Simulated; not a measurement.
Single-point calculation of ZnSe

System: ZnSe (P4/nmm, 4 atoms in the cell).
Method: DFT, PBE, plane waves, PAW, spin-polarised.

The structure comes from a database or a generator, so it may or may not be a known phase. Some settings of this run were made unusual or wrong on purpose.

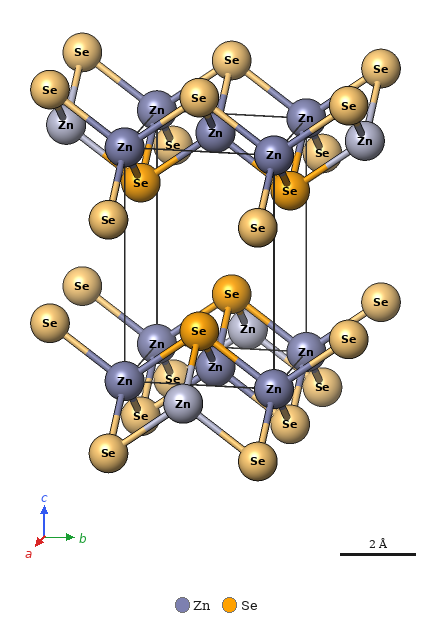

Figure 1. The structure (ball-and-stick view of the cell of the calculation, seen slightly off an axis; neighbours outside the cell are drawn fainter). An atom can appear more than once, as a periodic image. Near neighbours in the periodic cell (some may lie outside the picture): Zn has 4 Se at 2.54 Å; Se has 4 Zn at 2.54 Å.

## What the run reported

| quantity | value |
| --- | --- |
| outcome | converged |
| space group (tolerance 0.01 Å) | P4/nmm (129) |
| electrons treated | 56 |
| free energy | −17578.4418 eV |
| Fermi energy | 5.533 eV |
| gap on the k-point mesh | 2.04 eV |
| net moment of the cell | 0.00 μB |
| integrated absolute moment | 0.00 μB |
| pressure | 0.00 GPa |
| largest force (length of the vector) | 0.001 eV/Å |
| hardware | 1 thread of Arm Neoverse V1, 24 GiB of memory available, shared host |
| wall time | 43 s |
| peak memory | 0.56 GiB |

A setting was made wrong on purpose: a spin that needn't suit the system (`magnetization`). The run converged; whether the setting changed the result can't be told without a sound run beside it. The program warns: starting moments were lost or changed.

## The input
```yaml
crystal:
  lattice:
    - [4.1012917991, 0.0, 0.0]
    - [0.0, 4.1012917991, 0.0]
    - [0.0, 0.0, 6.4758420127]
  atoms:
    - { symbol: Zn, position: [0.0, 0.0, 0.0] }
    - { symbol: Zn, position: [0.5, 0.5, 0.0] }
    - { symbol: Se, position: [0.0, 0.5, 0.2301433435] }
    - { symbol: Se, position: [0.5, 0.0, 0.7698566565] }
basis:
  ecutwfc: 420
kpoints:
  mp_grid: { grid: [8, 8, 4] }
hamiltonian:
  xc: pbe
scf:
  occupations: { method: gaussian, width: 0.02 }
  max_iter: 100
output:
  forces: true
  eigenvalues: true
  stress: true
magnetization:
  spin_polarized: true
  initial_magnetization: 15
```

Launched with:
```bash
dft run input.yaml --threads 1 --pin off --max-ram 2560MiB --backend cpu --events-out ev --progress --plain --runs-dir out
```

## Log
```
Engine: dft, aarch64-unknown-linux-gnu
Pseudopotentials: kind: paw
Pseudopotential: Zn, paw, valence charge 12, recommended cutoff 420 eV (normal), Zn.paw
Pseudopotential: Se, paw, valence charge 16, recommended cutoff 420 eV (normal), Se.paw
Functional definition: PBE
  parameter kappa = 0.804
  parameter beta = 0.06672455060314922
  exchange = pbe_x(kappa = kappa, mu = beta*pi^2/3)
  correlation = pbe_c(beta = beta)
Crystal: 4 atoms, lattice volume = 108.928 Å³
Basis set: ecut = 420 eV, 2133 PW (Γ), exchange–correlation on 60×60×90 points (8 copies of the dense FFT grid, shifted against one another)
Bands: 43, of which v1, the nominal top of the filled ones, is band 28 counted from 1 (27 counted from 0)
Symmetry: 16 space group operations
Space group: P4/nmm (ITA 129), of the structure as read, at distance tolerance 4.8e-5 Å
Magnetic group: BNS 129.411 (UNI 1071), of the structure as read, at distance tolerance 4.8e-5 Å
k-points: 45 of 256
Non-local potential: Zn, projectors of the file, l = 0: 2, l = 1: 2, l = 2: 3, l = 3: 1
Non-local potential: Se, projectors of the file, l = 0: 2, l = 1: 2, l = 2: 3, l = 3: 1
PAW form: soft (Blöchl's): semilocal exchange-correlation on the pseudo side does not see the compensation charge
PAW one-centre angular grid: Zn, 590 points (default); XC on 64 Gauss nodes
PAW one-centre angular grid: Se, 590 points (default); XC on 64 Gauss nodes
Initial density: superposition of atomic densities (chi_scale 0.1, normalization cell, long waves kept (reshape's long-wave potential 0.24 eV rms))
Starting moments: Σ|m| = 15 μB on 4 of 4 sites
Initial wavefunctions: pseudopotential atomic-orbital guess
Functional: x = pbe(κ = 0.804, μ = 0.2195149727645171), c = pbe(β = 0.06672455060314922)
SCF iter   1: F=—  HF=-17512.380305 eV  |F-HF|=—  |Δ(HF+E_count)|=         —  Δρ=2.84e-1 (↑2.84e-1 ↓2.31e-1)  dr2=8.03e0  dr2_m=6.50e1  M=15.000 μB ∫|m|=15.164 μB  β_m=1.00  ethr=3.10e-3  ⟨swp⟩=9.6  Hψ=18634  notcnv=0  defer=1
preconditioner: auto → none  [metal: Δε(μ)=0.005 eV  Ē_g=13.185 eV  σ=0.020 eV  W_gap=0.13  n_scr=28 (ndim 8)  ℏωp=21.3 eV  f_vac=0.236  D(μ)=23.05/eV (n_scr^D=412)  sad-step TF]
SCF iter   2: F=—  HF=-17554.752063 eV  |F-HF|=—  |Δ(HF+E_count)|=         —  Δρ=1.38e-1 (↑8.73e-2 ↓1.38e-1)  dr2=6.23e0  dr2_m=1.15e1  M=0.408 μB ∫|m|=0.632 μB  β_m=0.30  ethr=3.10e-3  ⟨swp⟩=3.0  Hψ=7925  notcnv=0  defer=352
Mixer restart at iter 2: flushing history
preconditioner: auto → Resta (q_TF=auto, 2.442 Å⁻¹)  ε∞=2.8  [insulator: Δε(μ)=0.037 eV  Ē_g=16.096 eV  σ=0.020 eV  W_gap=0.81  n_scr=28 (ndim 8)  ℏωp=21.3 eV  f_vac=0.227  D(μ)=1.03/eV (n_scr^D=2)  ε∞_Penn≈2.8]
spin=Collinear: Resta preconditioning applied to the charge; magnetization (m = ρ↑ − ρ↓) channel mixes plain (no charge-response kernel on spin).
SCF iter   3: F=—  HF=-17566.724405 eV  |F-HF|=—  |Δ(HF+E_count)|=    1.20e1  Δρ=8.96e-2 (↑6.74e-2 ↓8.96e-2)  dr2=9.80e-1  dr2_m=5.97e0  M=0.017 μB ∫|m|=0.290 μB  β_m=0.30  ethr=3.10e-3  ⟨swp⟩=2.7  Hψ=7194  notcnv=0  defer=354
SCF iter   4: F=—  HF=-17572.933722 eV  |F-HF|=—  |Δ(HF+E_count)|=    6.21e0  Δρ=5.84e-2 (↑5.09e-2 ↓5.84e-2)  dr2=1.69e-1  dr2_m=2.94e0  M=0.000 μB ∫|m|=0.203 μB  β_m=0.30  ethr=1.75e-3  ⟨swp⟩=2.1  Hψ=6562  notcnv=0  defer=476
SCF iter   5: F=—  HF=-17575.738491 eV  |F-HF|=—  |Δ(HF+E_count)|=    2.80e0  Δρ=3.85e-2 (↑3.74e-2 ↓3.85e-2)  dr2=1.36e-2  dr2_m=1.43e0  M=0.000 μB ∫|m|=0.147 μB  β_m=0.30  ethr=3.02e-4  ⟨swp⟩=2.2  Hψ=6551  notcnv=0  defer=487
SCF iter   6: F=—  HF=-17577.115595 eV  |F-HF|=—  |Δ(HF+E_count)|=    1.38e0  Δρ=2.73e-2 (↑2.73e-2 ↓2.58e-2)  dr2=6.63e-3  dr2_m=7.03e-1  M=0.000 μB ∫|m|=0.106 μB  β_m=0.30  ethr=2.43e-5  ⟨swp⟩=2.2  Hψ=5917  notcnv=0  defer=487
SCF iter   7: F=—  HF=-17577.787193 eV  |F-HF|=—  |Δ(HF+E_count)|=   6.72e-1  Δρ=1.91e-2 (↑1.91e-2 ↓1.81e-2)  dr2=1.43e-3  dr2_m=3.44e-1  M=0.000 μB ∫|m|=0.077 μB  β_m=0.30  ethr=1.18e-5  ⟨swp⟩=2.5  Hψ=6815  notcnv=0  defer=484
Mixer restart at iter 7: flushing history
spin-set hold released at iteration 7 (site moments contracting): the magnetisation degrees of freedom join the quasi-Newton model from the next iteration; the mixer history was flushed
SCF iter   8: F=—  HF=-17578.117091 eV  |F-HF|=—  |Δ(HF+E_count)|=   3.30e-1  Δρ=1.34e-2 (↑1.34e-2 ↓1.27e-2)  dr2=8.48e-4  dr2_m=1.69e-1  M=0.000 μB ∫|m|=0.056 μB  β_m=0.65  ethr=2.56e-6  ⟨swp⟩=2.0  Hψ=6271  notcnv=0  defer=484
SCF iter   9: F=—  HF=-17578.441708 eV  |F-HF|=—  |Δ(HF+E_count)|=   3.25e-1  Δρ=3.22e-4 (↑2.66e-4 ↓3.22e-4)  dr2=4.55e-5  dr2_m=7.37e-5  M=0.000 μB ∫|m|=0.004 μB  β_m=0.81  ethr=1.52e-6  ⟨swp⟩=3.0  Hψ=8637  notcnv=0  defer=484
SCF iter  10: F=—  HF=-17578.441840 eV  |F-HF|=—  |Δ(HF+E_count)|=   1.32e-4  Δρ=1.39e-4 (↑1.39e-4 ↓1.24e-4)  dr2=3.34e-5  dr2_m=5.11e-6  M=0.000 μB ∫|m|=0.001 μB  β_m=0.83  ethr=8.13e-8  ⟨swp⟩=2.0  Hψ=5932  notcnv=0  defer=484
SCF iter  11: F=—  HF=-17578.441869 eV  |F-HF|=—  |Δ(HF+E_count)|=   2.92e-5  Δρ=1.46e-4 (↑1.36e-4 ↓1.46e-4)  dr2=5.09e-5  dr2_m=6.89e-7  M=0.000 μB ∫|m|=0.001 μB  β_m=0.83  ethr=5.96e-8  ⟨swp⟩=2.5  Hψ=5936  notcnv=0  defer=484
SCF iter  12: F=—  HF=-17578.441846 eV  |F-HF|=—  |Δ(HF+E_count)|=   2.35e-5  Δρ=9.23e-6 (↑9.23e-6 ↓8.98e-6)  dr2=6.05e-7  dr2_m=1.94e-8  M=0.000 μB ∫|m|=0.000 μB  β_m=0.85  ethr=5.96e-8  ⟨swp⟩=2.0  Hψ=4826  notcnv=0  defer=484
SCF iter  13: F=—  HF=-17578.441847 eV  |F-HF|=—  |Δ(HF+E_count)|=   1.15e-6  Δρ=4.65e-6 (↑4.59e-6 ↓4.65e-6)  dr2=1.51e-7  dr2_m=1.50e-9  M=0.000 μB ∫|m|=0.000 μB  β_m=0.82  ethr=1.08e-9  ⟨swp⟩=2.0  Hψ=5914  notcnv=0  defer=484
SCF iter  14: F=—  HF=-17578.441847 eV  |F-HF|=—  |Δ(HF+E_count)|=   2.96e-7  Δρ=1.72e-6 (↑1.69e-6 ↓1.72e-6)  dr2=2.03e-8  dr2_m=2.25e-10  M=0.000 μB ∫|m|=0.000 μB  β_m=0.91  ethr=1.79e-10  ⟨swp⟩=11.0  Hψ=19462  notcnv=0
SCF iter  15: F=-17578.441848 eV  HF=-17578.441848 eV  |F-HF|=2.47e-9  |Δ(HF+E_count)|=   7.35e-8  Δρ=3.41e-7 (↑3.41e-7 ↓2.80e-7)  dr2=8.32e-10  dr2_m=6.39e-12  M=0.000 μB ∫|m|=0.000 μB  ethr=3.63e-11  ⟨swp⟩=4.4  Hψ=12555  notcnv=0
SCF 1 converged in 15 iterations: F = -17578.441848 eV  dr2 = 8.32e-10
  greatest PAW one-centre occupation: 1.000 electrons in one spin orbital (limit 2), on the Se atom at site 3 (counted from 0), in its partial waves of l = 2
```

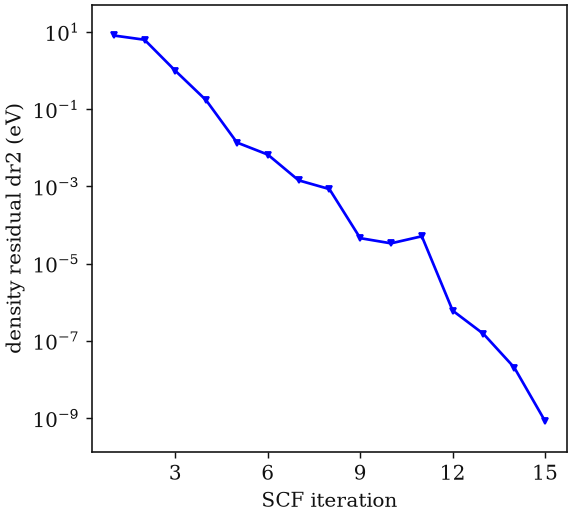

Figure 2. Convergence of the self-consistent field: density residual dr2 against the SCF iteration. The residual falls almost steadily, with no more than small rises.

```
WARN: the starting moments were not kept: the SCF closed with an absolute magnetisation of 5.3e-7 μB, where they sum to 15 μB in size (4 sites). That is at most 0.1 of that sum. Measured as dr2_m measures the in/out step, that magnetisation stands 1.7e-14 eV from none, at or under the dr2_threshold of 1.0e-7 eV: it is no larger than a step whose dr2_m would equal this threshold. The system may hold no moment; this SCF shows only that its start led to no more than that. To try another start: raise the starting moments (crystal.atoms[].spin, magnetization.per_species, magnetization.initial_magnetization, or on a non-collinear deck that types none of these the spinor_matrix: blocks that start its atoms; where the total moment is fixed, keep their sum and leave initial_magnetization as it is; typed ones take the place of any that the run laid by itself, positive ones on a crystal's lanthanoids without a Hubbard term where scf.initial_density.shell_occupations: [] is typed) or, if the notice of its spin-set hold's release reads "site moments contracting" or "site moments show no strong build", lengthen the hold (scf.mixing.spin_hold: { on: { confirm: 4 } }). Each may lead to a state that holds a moment. A second SCF, from the converged charge density, with the starting moments and any scf.initial_density.shell_occupations laid on it anew, would have followed, and was not run: the deck does not ask for one (magnetization.retry_lost_moments is false, the default). To let it run, set magnetization.retry_lost_moments: true and run the deck again, where that key's refused combinations let it; where memory then withholds it, that run's warning says so.
SCF converged after 15 iterations
Magnetization: 0.0000 μB (28.0000 up, 28.0000 down)
Absolute magnetization: 0.0000 μB (∫|ρ↑−ρ↓|, with the PAW one-centre terms)
Spin contamination: 0.0000 ħ² per cell (⟨S²⟩ above its minimum at these occupations)
Per-site moments (μB) at R_I (Å): [(3.9720076776406154e-8, 1.0456982479993036), (3.972007680559441e-8, 1.0456982479993036), (8.428822105966413e-9, 1.0456982479993036), (8.428822095538616e-9, 1.0456982479993036)]
Free energy (F): -17578.441848 eV
Harris-Foulkes:  -17578.441848 eV  (|F-HF|=2.47e-9)
Internal energy: -17578.441848 eV  (E = F + TS)
E sigma→0 (E₀):  -17578.441848 eV
Fermi energy:    5.532568 eV
--- Per-component energies (eV) ---
  E_band       = -879.711119
  E_kinetic    = 497.571941
  E_local      = -10667.732605  (includes V_loc(G=0)·N_el)
  E_nonlocal   = 38.495310
  E_hartree    = 4954.882581
  E_xc         = -481.649950
  E_vxc        = -298.686834  (∫ρ·V_xc dr)
  E_paw        = -7480.187886  (= ΣΔE_a)
  E_vpaw       = -359.120836  (= ΣTr[D̂ρ^β])
  E_aug_tail   = -0.001917  (compensation charges beyond the density's cutoff)
  E_ewald      = -4439.819323
  E_smearing   = -0.000000  (= −TS)
  E_closure    = 0.000000  (closes the sum)
  Σ components = -17578.441848   (vs F -17578.441848, Δ=0.00e0)
--- Forces (eV/Å), atoms counted from 1 ---
  atom   1  Zn     0.00000000     0.00000000     0.00000000
  atom   2  Zn     0.00000000     0.00000000    -0.00000000
  atom   3  Se     0.00000000     0.00000000    -0.00067930
  atom   4  Se     0.00000000     0.00000000     0.00067930
  max |Σ_I F_I| component: 2.17e-19 eV/Å
--- Stress (GPa, compression-positive) ---
       -0.001849       0.000000       0.000000
        0.000000      -0.001849       0.000000
        0.000000       0.000000       0.018182
  P = ⅓ Tr σ = 0.0048 GPa (0.048 kbar)
--- Band table (eV; the first three rows and the last of 90) ---
  k-point 0 ↑: bands = ["-42.0849", "-42.0848", "-42.0833", "-42.0833", "-42.0832", "-42.0832", "-42.0814", "-42.0813", "-42.0802", "-42.0802", "-8.2990", "-7.4417", "-2.1374", "-2.1173", "-2.0554", "-2.0554", "-2.0037", "-1.6608", "-1.6608", "-1.5383", "-1.4751", "-1.2610", "0.5632", "2.4722", "2.4722", "4.4190", "4.5112", "4.5112", "6.5538", "6.6245", "7.6862", "10.2569", "10.5695", "10.5695", "13.6690", "14.7764", "14.9832", "14.9832", "15.5158", "15.8155", "16.3078", "17.3482", "17.3482"]
  k-point 1 ↑: bands = ["-42.0849", "-42.0848", "-42.0833", "-42.0833", "-42.0832", "-42.0832", "-42.0814", "-42.0813", "-42.0802", "-42.0802", "-8.2714", "-7.4801", "-2.1374", "-2.1053", "-2.0565", "-2.0565", "-2.0228", "-1.6606", "-1.6606", "-1.5380", "-1.4751", "-1.2610", "0.6914", "2.5048", "2.5048", "3.9504", "4.4420", "4.4420", "6.5778", "7.2799", "7.8054", "10.1002", "10.7507", "10.7507", "12.8365", "13.5592", "14.5964", "14.5964", "15.8756", "16.2390", "17.5306", "17.5306", "17.6987"]
  k-point 2 ↑: bands = ["-42.0849", "-42.0848", "-42.0833", "-42.0833", "-42.0832", "-42.0832", "-42.0814", "-42.0813", "-42.0802", "-42.0802", "-8.2410", "-7.5212", "-2.1374", "-2.0839", "-2.0576", "-2.0576", "-2.0510", "-1.6603", "-1.6603", "-1.5377", "-1.4751", "-1.2610", "0.8362", "2.5393", "2.5393", "3.5713", "4.3720", "4.3720", "6.6028", "7.8826", "7.9679", "9.9557", "10.9536", "10.9536", "12.0439", "12.8749", "14.2256", "14.2256", "15.9442", "17.5959", "17.8143", "17.8143", "17.9730"]
  k-point 44 ↓: bands = ["-42.0845", "-42.0845", "-42.0834", "-42.0834", "-42.0832", "-42.0832", "-42.0814", "-42.0814", "-42.0801", "-42.0801", "-7.3721", "-7.3721", "-2.1976", "-2.1976", "-1.7738", "-1.7738", "-1.6560", "-1.6560", "-1.6415", "-1.6415", "-1.5558", "-1.5558", "0.4635", "0.4635", "2.2426", "2.2426", "2.2646", "2.2646", "9.0028", "9.0028", "9.2346", "9.2346", "12.6302", "12.6302", "12.6532", "12.6532", "15.5997", "15.5997", "17.0363", "17.0363", "17.6213", "17.6213", "18.3077"]
```
